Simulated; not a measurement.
# Geometry relaxation of SnSe

The run: geometry relaxation of SnSe (4 atoms in the cell). Method and program: DFT PBE+D3(BJ), scalar-relativistic, plane waves, PAW, no spin polarisation.

The structure derives from a Materials Project entry. Figures and captions count atoms from 1; the log counts them from 0 in places.

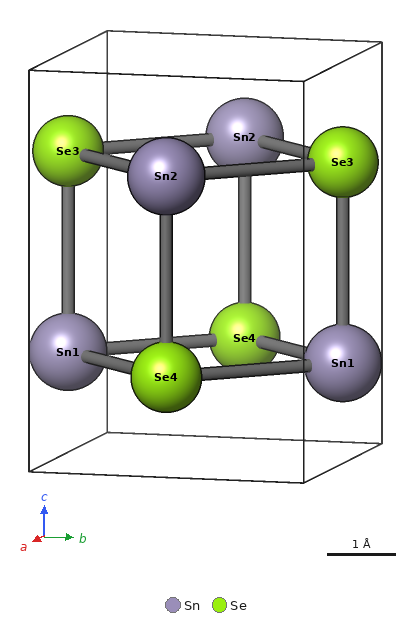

Fig. 1: The input geometry (ball-and-stick view of the cell of the calculation, seen slightly off an axis; atoms are numbered from 1 in the order of the input). Near neighbours in the crystal (not all of them lie inside the picture): Sn has 6 Se at 2.98 to 2.99 Å; Se has 6 Sn at 2.98 to 2.99 Å.

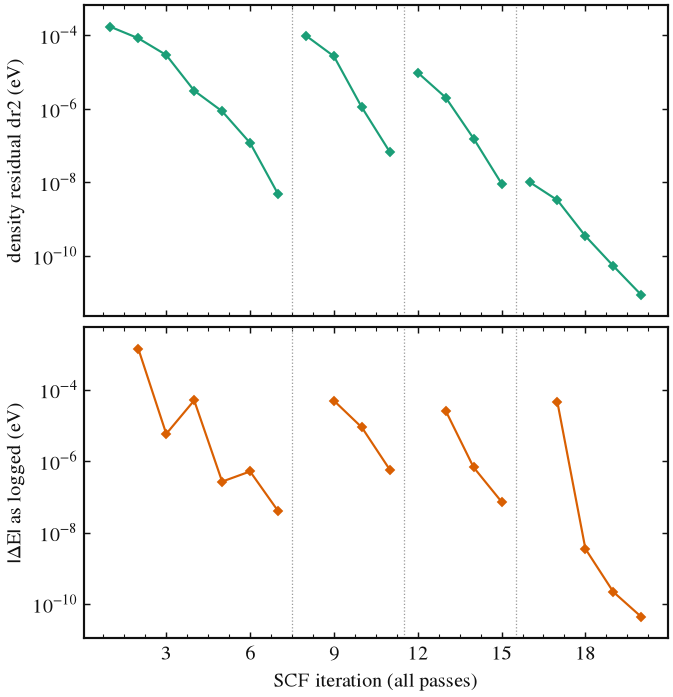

Fig. 2: Convergence of the self-consistent field: density residual dr2 and size of the energy change against the SCF iteration. The dotted lines part the SCF passes of the relaxation: geometry steps, rejected trials and re-solves on a re-selected basis. The passes take 7, 4, 4 and 5 iterations.

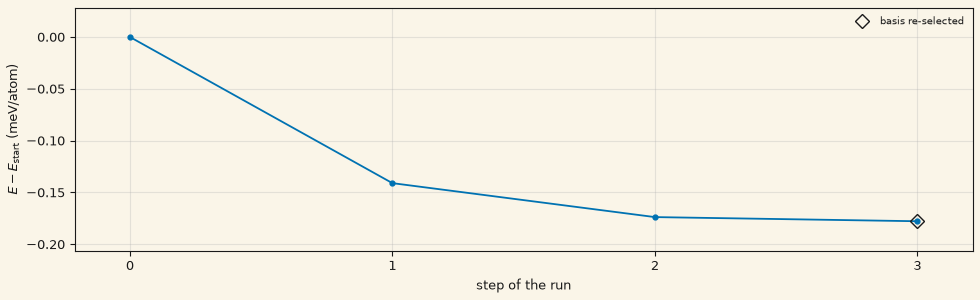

Fig. 3: Progress of the relaxation, step by step (the first geometry is step 0 here and step 1 in the log). The atoms keep their places relative to the cell (all moves are under 0.005 Å). The energy falls by 0.2 meV per atom in 2 geometry steps. The largest force component goes from 0.0012 to 0.0007 eV/Å. Pressure: 0.10 GPa at the start and 0.00 GPa at the end. A last SCF at the same geometry on a re-selected plane-wave basis shifts the energy by next to nothing (0.0 meV per atom).

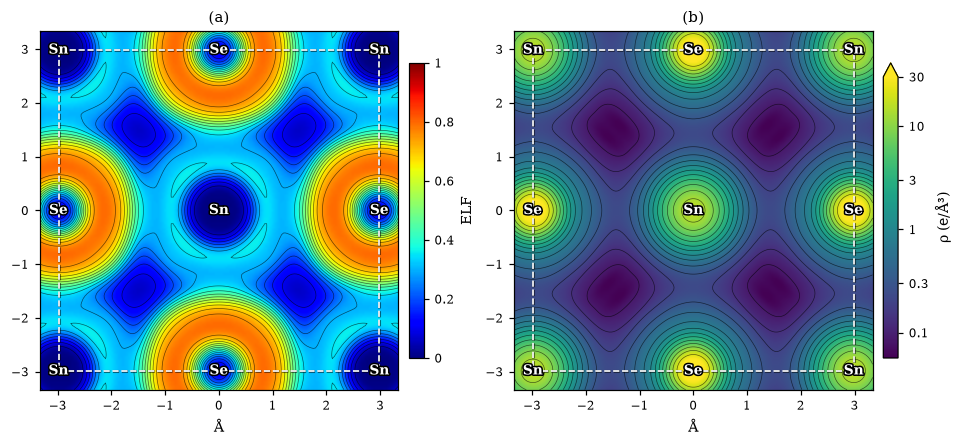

Fig. 4: (a) electron localisation function; (b) valence electron density on the (001) plane of the conventional cell. Atoms in the plane: Sn and Se. Sn–Se (2.99 Å): ρ at the midpoint is about 0.24 e/Å³; the ELF peaks at about 0.80 in the valence shell of Se, 0.8 Å from its nucleus, and drops to about 0.30 between the two atoms. Away from the nuclei the density in this plane falls to 0.06 e/Å³ at its lowest. In a PAW calculation such maps are meaningful between the atoms, not at the nuclei.

The input and output of the run follow.

## The input
```yaml
crystal:
  lattice:
    - [4.2130146606, 0.0, 0.0]
    - [0.0, 4.2130146606, 0.0]
    - [0.0, 0.0, 5.9864990844]
  atoms:
    - { symbol: Sn, position: [0.5, 0.0, 0.2501496698] }
    - { symbol: Sn, position: [0.0, 0.5, 0.7498503302] }
    - { symbol: Se, position: [0.5, 0.0, 0.7499237844] }
    - { symbol: Se, position: [0.0, 0.5, 0.2500762156] }
basis:
  ecutwfc: 420
kpoints:
  mp_grid: { grid: [6, 6, 6] }
hamiltonian:
  xc: pbe
  dispersion: d3bj
scf:
  occupations: { method: gaussian, width: 0.02 }
output:
  forces: true
  stress: true
  eigenvalues: true
  write_density: true
  write_potential: true
  elf: true
  volumetric_format: npy
relax:
  adjacent_minimum: "off"
  f_tol: 0.005
  max_steps: 80
  cell: { stress_tol: 0.05 }
```

Command:
```bash
dft run input.yaml --threads 4 --pin off --max-ram 9216MiB --backend cpu --events-out ev --progress --plain --runs-dir out
```

## The program's output
```
Engine: dft, aarch64-unknown-linux-gnu
Pseudopotentials: kind: paw
Pseudopotential: Sn, paw, valence charge 14, recommended cutoff 420 eV (normal), Sn.paw
Pseudopotential: Se, paw, valence charge 16, recommended cutoff 420 eV (normal), Se.paw
Functional definition: PBE
  parameter kappa = 0.804
  parameter beta = 0.06672455060314922
  exchange = pbe_x(kappa = kappa, mu = beta*pi^2/3)
  correlation = pbe_c(beta = beta)
Crystal: 4 atoms, lattice volume = 106.257 Å³
Basis set: ecut = 420 eV, 2073 PW (Γ), exchange–correlation on 60×60×90 points (8 copies of the dense FFT grid, shifted against one another)
Bands: 36, of which v1, the nominal top of the filled ones, is band 30 counted from 1 (29 counted from 0)
Symmetry: 16 space group operations
Space group: P4/nmm (ITA 129), of the structure as read, at distance tolerance 4.7e-5 Å
k-points: 40 of 216
Non-local potential: Sn, projectors of the file, l = 0: 2, l = 1: 2, l = 2: 2, l = 3: 2
Non-local potential: Se, projectors of the file, l = 0: 2, l = 1: 2, l = 2: 3, l = 3: 1
PAW form: soft (Blöchl's): semilocal exchange-correlation on the pseudo side does not see the compensation charge
PAW one-centre angular grid: Sn, 590 points (default); XC on 64 Gauss nodes
PAW one-centre angular grid: Se, 590 points (default); XC on 64 Gauss nodes
Initial density: superposition of atomic densities (neutral atoms: chi_scale 0, normalization atom), corrected by the library's trained network
Initial wavefunctions: pseudopotential atomic-orbital guess
Functional: x = pbe(κ = 0.804, μ = 0.2195149727645171), c = pbe(β = 0.06672455060314922)
SCF iter   1: F=—  HF=-22989.749671 eV  |F-HF|=—  |Δ(HF+E_count)|=         —  Δρ=4.96e-4  dr2=1.69e-4  ethr=1.77e-3  ⟨swp⟩=7.5  Hψ=5903  notcnv=0
preconditioner: auto → Resta (q_TF=auto, 2.480 Å⁻¹)  ε∞=2.9  [insulator: Δε(μ)=0.379 eV  Ē_g=16.706 eV  σ=0.020 eV  W_gap=1.00  n_scr=28 (ndim 8)  ℏωp=22.8 eV  f_vac=0.012  D(μ)=0.00/eV (n_scr^D=0)  ε∞_Penn≈2.9]
SCF iter   2: F=—  HF=-22989.748278 eV  |F-HF|=—  |Δ(HF+E_count)|=   1.39e-3  Δρ=3.67e-4  dr2=8.24e-5  ethr=2.81e-7  ⟨swp⟩=2.9  Hψ=3196  notcnv=0  defer=26
SCF iter   3: F=—  HF=-22989.748283 eV  |F-HF|=—  |Δ(HF+E_count)|=   5.76e-6  Δρ=2.22e-4  dr2=2.89e-5  ethr=1.37e-7  ⟨swp⟩=2.1  Hψ=2133  notcnv=0  defer=26
SCF iter   4: F=—  HF=-22989.748333 eV  |F-HF|=—  |Δ(HF+E_count)|=   4.97e-5  Δρ=5.51e-5  dr2=3.10e-6  ethr=4.82e-8  ⟨swp⟩=2.0  Hψ=2169  notcnv=0  defer=27
SCF iter   5: F=—  HF=-22989.748333 eV  |F-HF|=—  |Δ(HF+E_count)|=   2.66e-7  Δρ=3.10e-5  dr2=8.55e-7  ethr=5.16e-9  ⟨swp⟩=2.1  Hψ=2160  notcnv=0  defer=27
SCF iter   6: F=—  HF=-22989.748332 eV  |F-HF|=—  |Δ(HF+E_count)|=   5.12e-7  Δρ=1.15e-5  dr2=1.18e-7  ethr=1.43e-9  ⟨swp⟩=2.0  Hψ=2564  notcnv=0  defer=27
SCF iter   7: F=-22989.748332 eV  HF=-22989.748332 eV  |F-HF|=6.48e-9  |Δ(HF+E_count)|=   4.02e-8  Δρ=2.56e-6  dr2=4.83e-9  ethr=1.67e-10  ⟨swp⟩=11.2  Hψ=9868  notcnv=0
SCF 1 converged in 7 iterations: F = -22989.748332 eV  dr2 = 4.83e-9
  greatest PAW one-centre occupation: 1.000 electrons in one spin orbital (limit 2), on the Se atom at site 3 (counted from 0), in its partial waves of l = 2
relax step   1: F+E_penalty+E_count = -22989.74833213 eV  Δ(F+E_penalty+E_count) = +0.000e0 eV  max|allowed force component| = 1.175e-3 eV/Å  Δτ_max = 0.0000 Å  P = +0.095 GPa  Ω = 106.257 Å³  (7 SCF iters, dr2 threshold 1.00e-7 eV, accepted)
Crystal: 4 atoms, lattice volume = 106.550 Å³
Basis set: ecut = 420 eV, 2071 PW (Γ), exchange–correlation on 60×60×90 points (8 copies of the dense FFT grid, shifted against one another)
Initial density: handed on by an earlier stage of this run
Initial wavefunctions: those handed on with the density
iter 1 solved again at ethr=1.03e-7 eV; its pass at ethr=3.10e-3 eV (dr2=6.16e-5 eV) is discarded
SCF iter   1: F=—  HF=-22989.748955 eV  |F-HF|=—  |Δ(HF+E_count)|=         —  Δρ=2.51e-4  dr2=9.71e-5  ethr=1.03e-7  ⟨swp⟩=3.0  Hψ=7653  notcnv=0
preconditioner: auto → Resta (q_TF=auto, 2.479 Å⁻¹)  ε∞=2.9  [insulator: Δε(μ)=0.399 eV  Ē_g=16.695 eV  σ=0.020 eV  W_gap=1.00  n_scr=28 (ndim 8)  ℏωp=22.8 eV  f_vac=0.013  D(μ)=0.00/eV (n_scr^D=0)  ε∞_Penn≈2.9]
SCF iter   2: F=—  HF=-22989.748906 eV  |F-HF|=—  |Δ(HF+E_count)|=   4.89e-5  Δρ=1.36e-4  dr2=2.67e-5  ethr=1.03e-7  ⟨swp⟩=2.0  Hψ=1657  notcnv=0
SCF iter   3: F=—  HF=-22989.748897 eV  |F-HF|=—  |Δ(HF+E_count)|=   8.72e-6  Δρ=2.51e-5  dr2=1.09e-6  ethr=4.46e-8  ⟨swp⟩=2.4  Hψ=2183  notcnv=0
SCF iter   4: F=-22989.748896 eV  HF=-22989.748896 eV  |F-HF|=1.76e-8  |Δ(HF+E_count)|=   5.73e-7  Δρ=6.61e-6  dr2=6.70e-8  ethr=4.62e-10  ⟨swp⟩=10.7  Hψ=12729  notcnv=0
SCF 2 converged in 4 iterations: F = -22989.748896 eV  dr2 = 6.70e-8
relax step   2: F+E_penalty+E_count = -22989.74889648 eV  Δ(F+E_penalty+E_count) = -5.643e-4 eV  max|allowed force component| = 1.035e-3 eV/Å  Δτ_max = 0.0005 Å  P = -0.057 GPa  Ω = 106.550 Å³  energy of the carried Pulay correction = -4.327e-5 eV  (4 SCF iters, dr2 threshold 2.77e-7 eV, accepted)
Crystal: 4 atoms, lattice volume = 106.437 Å³
iter 1 solved again at ethr=1.63e-8 eV; its pass at ethr=3.10e-3 eV (dr2=9.79e-6 eV) is discarded
SCF iter   1: F=—  HF=-22989.749053 eV  |F-HF|=—  |Δ(HF+E_count)|=         —  Δρ=7.62e-5  dr2=9.60e-6  ethr=1.63e-8  ⟨swp⟩=3.0  Hψ=7119  notcnv=0
preconditioner: auto → Resta (q_TF=auto, 2.480 Å⁻¹)  ε∞=2.9  [insulator: Δε(μ)=0.397 eV  Ē_g=16.701 eV  σ=0.020 eV  W_gap=1.00  n_scr=28 (ndim 8)  ℏωp=22.8 eV  f_vac=0.013  D(μ)=0.00/eV (n_scr^D=0)  ε∞_Penn≈2.9]
SCF iter   2: F=—  HF=-22989.749027 eV  |F-HF|=—  |Δ(HF+E_count)|=   2.56e-5  Δρ=3.77e-5  dr2=2.02e-6  ethr=1.60e-8  ⟨swp⟩=2.0  Hψ=1623  notcnv=0
SCF iter   3: F=—  HF=-22989.749027 eV  |F-HF|=—  |Δ(HF+E_count)|=   6.65e-7  Δρ=1.01e-5  dr2=1.55e-7  ethr=3.36e-9  ⟨swp⟩=2.2  Hψ=2567  notcnv=0
SCF iter   4: F=-22989.749027 eV  HF=-22989.749027 eV  |F-HF|=3.00e-9  |Δ(HF+E_count)|=   7.25e-8  Δρ=2.34e-6  dr2=9.25e-9  ethr=7.78e-11  ⟨swp⟩=8.9  Hψ=10150  notcnv=0
SCF 3 converged in 4 iterations: F = -22989.749027 eV  dr2 = 9.25e-9
relax step   3: F+E_penalty+E_count = -22989.74902668 eV  Δ(F+E_penalty+E_count) = -1.302e-4 eV  max|allowed force component| = 7.023e-4 eV/Å  Δτ_max = 0.0003 Å  P = +0.000 GPa  Ω = 106.437 Å³  energy of the carried Pulay correction = -2.652e-5 eV  (4 SCF iters, dr2 threshold 4.67e-8 eV, accepted)
Basis set: ecut = 420 eV, 2071 PW (Γ), exchange–correlation on 60×60×80 points (8 copies of the dense FFT grid, shifted against one another)
Initial wavefunctions: pseudopotential atomic-orbital guess (no wavefunctions were taken with the density)
iter 1 solved again at ethr=1.27e-7 eV; its pass at ethr=3.10e-3 eV (dr2=7.61e-5 eV) is discarded
SCF iter   1: F=—  HF=-22989.749086 eV  |F-HF|=—  |Δ(HF+E_count)|=         —  Δρ=3.80e-6  dr2=1.02e-8  ethr=1.27e-7  ⟨swp⟩=3.2  Hψ=9637  notcnv=0
eigensolver tolerance schedule: the retry pair's looser diagonalisation over-reported the residual by 7467.80 of it (diagonalisation noise at 0.44 of the residual, at the tolerance the schedule requests for it); recorded, not acted on — ethr = c·dr2/N_el stays at c = 1.0e-1
preconditioner: auto → Resta (q_TF=auto, 2.480 Å⁻¹)  ε∞=2.9  [insulator: Δε(μ)=0.397 eV  Ē_g=16.700 eV  σ=0.020 eV  W_gap=1.00  n_scr=28 (ndim 8)  ℏωp=22.8 eV  f_vac=0.014  D(μ)=0.00/eV (n_scr^D=0)  ε∞_Penn≈2.9]
SCF iter   2: F=—  HF=-22989.749043 eV  |F-HF|=—  |Δ(HF+E_count)|=   4.35e-5  Δρ=2.05e-6  dr2=3.27e-9  ethr=1.70e-11  ⟨swp⟩=3.0  Hψ=3183  notcnv=0
SCF iter   3: F=—  HF=-22989.749043 eV  |F-HF|=—  |Δ(HF+E_count)|=   3.50e-9  Δρ=5.71e-7  dr2=3.47e-10  ethr=5.44e-12  ⟨swp⟩=2.5  Hψ=2306  notcnv=0
SCF iter   4: F=—  HF=-22989.749043 eV  |F-HF|=—  |Δ(HF+E_count)|=  2.18e-10  Δρ=2.16e-7  dr2=5.33e-11  ethr=1.00e-12  ⟨swp⟩=2.5  Hψ=2341  notcnv=0
SCF iter   5: F=-22989.749043 eV  HF=-22989.749043 eV  |F-HF|=1.46e-11  |Δ(HF+E_count)|=  4.37e-11  Δρ=7.39e-8  dr2=8.70e-12  ethr=1.00e-12  ⟨swp⟩=6.1  Hψ=5867  notcnv=0
SCF 4 converged in 5 iterations: F = -22989.749043 eV  dr2 = 8.70e-12
relax step   4: F+E_penalty+E_count = -22989.74904283 eV  Δ(F+E_penalty+E_count) = -1.615e-5 eV  max|allowed force component| = 7.042e-4 eV/Å  Δτ_max = 0.0000 Å  P = -0.000 GPa  Ω = 106.437 Å³  stress off target by 6.76e-4 GPa  SCF on the basis re-selected at this cell (its energy is not comparable with the rows above)  (5 SCF iters)
basis re-selected at this cell: Δ(F+E_penalty+E_count) = -1.615e-5 eV, ΔP = -0.000 GPa vs the last step (what re-selecting the basis moved, of the pressure what is left beyond the Pulay correction that the steps carried, after the strain that the cell walked since its last selection, with what the two solves' SCF thresholds leave and, on support functions, any second-order correction that the steps lacked; it is no measure of the basis error at this ecutwfc). The dense FFT grid was sized anew with the basis: this SCF ran on 30×30×40 points, the steps before it on 30×30×45, so part of this shift can come from that change (see relax.cell in the input reference). This SCF's stress stands 6.76e-4 GPa from its target on what of the cell is left free (relax.cell.stress_tol is 5.00e-2 GPa) and its largest allowed force component is 7.04e-4 eV/Å (relax.f_tol is 5.00e-3 eV/Å): within both
SCF converged after 5 iterations
Free energy (F): -22989.749043 eV
Harris-Foulkes:  -22989.749043 eV  (|F-HF|=1.46e-11)
Internal energy: -22989.749043 eV  (E = F + TS)
E sigma→0 (E₀):  -22989.749043 eV
Fermi energy:    9.622646 eV
--- Per-component energies (eV) ---
  E_band       = -934.072045
  E_kinetic    = 607.654817
  E_local      = -6566.775427  (includes V_loc(G=0)·N_el)
  E_nonlocal   = -1257.002619
  E_hartree    = 3466.803773
  E_xc         = -975.832191
  E_vxc        = -390.553535  (∫ρ·V_xc dr)
  E_paw        = -12088.026013  (= ΣΔE_a)
  E_vpaw       = -261.001390  (= ΣTr[D̂ρ^β])
  E_aug_tail   = -0.001257  (compensation charges beyond the density's cutoff)
  E_ewald      = -6175.120379
  E_disp       = -1.449746  (pairwise vdW)
  E_smearing   = -0.000000  (= −TS)
  E_closure    = 0.000000  (closes the sum)
  Σ components = -22989.749043   (vs F -22989.749043, Δ=0.00e0)
--- Forces (eV/Å), atoms counted from 1 ---
  atom   1  Sn     0.00000000     0.00000000    -0.00070425
  atom   2  Sn    -0.00000000     0.00000000     0.00070425
  atom   3  Se     0.00000000     0.00000000     0.00048817
  atom   4  Se     0.00000000     0.00000000    -0.00048817
  max |Σ_I F_I| component: 0.00e0 eV/Å
--- Stress (GPa, compression-positive) ---
       -0.000366       0.000000       0.000000
        0.000000      -0.000366       0.000000
        0.000000       0.000000       0.000676
  P = ⅓ Tr σ = -0.0000 GPa (-0.000 kbar)
--- Band table (eV; the first three rows and the last of 40) ---
  k-point 0: bands = ["-38.3039", "-38.3038", "-38.3021", "-38.3020", "-38.3020", "-38.3020", "-38.3007", "-38.3007", "-38.3005", "-38.3005", "-12.1946", "-12.1694", "-12.1633", "-12.1633", "-12.1621", "-12.1620", "-12.1608", "-12.1524", "-12.1439", "-12.1439", "-4.6006", "-3.3174", "3.4325", "3.8014", "4.4533", "5.6862", "5.6862", "7.1765", "7.1765", "7.1772", "12.3858", "13.8518", "13.8534", "13.8534", "14.9274", "14.9274"]
  k-point 1: bands = ["-38.3038", "-38.3038", "-38.3021", "-38.3020", "-38.3020", "-38.3020", "-38.3007", "-38.3007", "-38.3005", "-38.3005", "-12.1918", "-12.1689", "-12.1635", "-12.1626", "-12.1621", "-12.1621", "-12.1602", "-12.1530", "-12.1453", "-12.1453", "-4.5321", "-3.4256", "2.9730", "4.0784", "4.6953", "5.7689", "5.7689", "7.0539", "7.0539", "7.7391", "12.4896", "12.6530", "13.7539", "13.7539", "14.7645", "14.7645"]
  k-point 2: bands = ["-38.3038", "-38.3038", "-38.3021", "-38.3020", "-38.3020", "-38.3020", "-38.3006", "-38.3006", "-38.3006", "-38.3006", "-12.1844", "-12.1681", "-12.1676", "-12.1639", "-12.1587", "-12.1586", "-12.1586", "-12.1545", "-12.1489", "-12.1489", "-4.3346", "-3.7012", "2.7908", "3.4502", "6.0047", "6.0047", "6.1116", "6.7402", "6.7402", "8.5893", "11.0877", "12.7998", "13.2615", "13.7554", "13.7554", "14.0023"]
  k-point 39: bands = ["-38.3039", "-38.3039", "-38.3019", "-38.3019", "-38.3019", "-38.3019", "-38.3006", "-38.3006", "-38.3006", "-38.3006", "-12.1832", "-12.1832", "-12.1612", "-12.1612", "-12.1575", "-12.1575", "-12.1575", "-12.1575", "-12.1427", "-12.1427", "-3.2877", "-3.2877", "2.4650", "2.4650", "4.5848", "4.5848", "4.5875", "4.5875", "8.6362", "8.6362", "10.9552", "10.9552", "14.2546", "14.2546", "14.2555", "14.2555"]
--- Relaxed structure (3 steps of the walk, 3 accepted, 1 SCFs on fresh bases) ---
  F+E_penalty+E_count = -22989.74904283 eV   max|allowed force component| = 7.042e-4 eV/Å   (the final SCF, on the basis selected at the relaxed cell)
  cell:  # Å, volume = 106.4370 Å³
    - [4.222010791366838, -1.713091271547323e-34, 0.0]
    - [-1.713091271547323e-34, 4.222010791366838, 0.0]
    - [0.0, 0.0, 5.971097195948585]
  atoms:
    - { symbol: Sn, position: [0.5, 6.975375387456684e-40, 0.2500887141874799] }
    - { symbol: Sn, position: [-1.5896880508021213e-36, 0.5, 0.7499112858125201] }
    - { symbol: Se, position: [0.5, -3.487687693731015e-39, 0.7499351949448998] }
    - { symbol: Se, position: [5.1199255343956115e-37, 0.5, 0.2500648050551001] }
```

## Trajectory as extended XYZ (Å, eV, eV/Å), 4 frames, from step=1 to step=4
```
4
Lattice="4.2130 0.0000 0.0000 0.0000 4.2130 0.0000 0.0000 0.0000 5.9865" Properties=species:S:1:pos:R:3:forces:R:3 step=1 energy=-22989.74833 pressure_GPa=0.10
Sn    2.1065    0.0000    1.4975    0.0000   0.0000  -0.0012
Sn    0.0000    2.1065    4.4890    0.0000   0.0000   0.0012
Se    2.1065    0.0000    4.4894    0.0000   0.0000   0.0004
Se    0.0000    2.1065    1.4971    0.0000   0.0000  -0.0004
4
Lattice="4.2260 0.0000 0.0000 0.0000 4.2260 0.0000 0.0000 0.0000 5.9663" Properties=species:S:1:pos:R:3:forces:R:3 step=2 energy=-22989.74890 pressure_GPa=-0.06
Sn    2.1130    0.0000    1.4919    0.0000   0.0000  -0.0003
Sn    0.0000    2.1130    4.4744    0.0000   0.0000   0.0003
Se    2.1130    0.0000    4.4741    0.0000   0.0000   0.0010
Se    0.0000    2.1130    1.4922    0.0000   0.0000  -0.0010
4
Lattice="4.2220 0.0000 0.0000 0.0000 4.2220 0.0000 0.0000 0.0000 5.9711" Properties=species:S:1:pos:R:3:forces:R:3 step=3 energy=-22989.74903 pressure_GPa=0.00
Sn    2.1110    0.0000    1.4933    0.0000   0.0000  -0.0007
Sn    0.0000    2.1110    4.4778    0.0000   0.0000   0.0007
Se    2.1110    0.0000    4.4779    0.0000   0.0000   0.0005
Se    0.0000    2.1110    1.4932    0.0000   0.0000  -0.0005
4
Lattice="4.2220 0.0000 0.0000 0.0000 4.2220 0.0000 0.0000 0.0000 5.9711" Properties=species:S:1:pos:R:3:forces:R:3 step=4 energy=-22989.74904 pressure_GPa=-0.00
Sn    2.1110    0.0000    1.4933    0.0000   0.0000  -0.0007
Sn    0.0000    2.1110    4.4778    0.0000   0.0000   0.0007
Se    2.1110    0.0000    4.4779    0.0000   0.0000   0.0005
Se    0.0000    2.1110    1.4932    0.0000   0.0000  -0.0005
```

## Key numbers

- outcome: converged
- space group (tolerance 0.01 Å): I4/mmm (139) → Fm-3m (225)
- electrons treated: 60
- free energy: −22989.7490 eV
- Fermi energy: 9.623 eV
- gap on the k-point mesh: 0.40 eV
- pressure: 0.00 GPa
- final volume: 106.44 Å³
- largest force (length of the vector) at the end: 0.001 eV/Å
- final cell: a = 4.222 Å, b = 4.222 Å, c = 5.971 Å, α = 90.00°, β = 90.00°, γ = 90.00°
- hardware: 4 threads of Arm Neoverse V2, 24 GiB of memory available, shared host
- wall time: 8.9 s (CPU time 34 s)
- peak memory: 0.49 GiB
